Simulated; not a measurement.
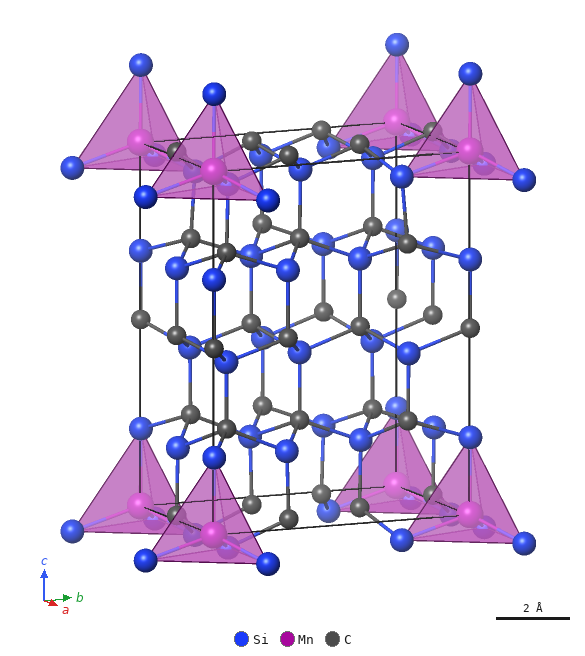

The figure gives a polyhedral picture of the atoms, viewed slightly off an axis. One cell (the run's own, in a reduced setting) is framed, with atoms on its boundary repeated. Some neighbours outside the box are added.

Bond cut-offs: C–Si up to 2.17 Å, Mn–Si up to 2.31 Å (cut-off distances).

The composition is MnSi$_{24}$C$_{23}$.

### Describe the environment of the C atoms.

Each C has four Si in a distorted tetrahedral arrangement at about 1.8 to 1.9 Å.

### What lies around Mn?

Four Si in a tetrahedral arrangement at about 2.1 Å.

### How far does the bonding extend?

The bonds build a three-dimensional framework.

### State the type of polyhedra and their mode of sharing.

The polyhedra are MnSi4 tetrahedra; they share no atoms with one another.

Provenance: a structure as deposited in the Crystallography Open Database, repeated into a supercell with a point defect put in. The atoms were relaxed in a fixed cell with the program, DFT, PBE, plane-wave PAW, scalar-relativistic.

At this level of theory the run's own cell isn't at rest (compressed, at 8 GPa), so its distances can differ from those at equilibrium, the more so the softer the solid.

A run of the calculation behind this (48 atoms in its input) needed 9.4 min of wall time on 4 threads of Arm Neoverse V1, with a peak memory of 3.1 GiB. The command was `dft run input.yaml --threads 4 --pin off --max-ram 8192MiB --backend cpu --events-out ev --progress --plain --runs-dir out`. The host was shared with other jobs. The program was a development build.
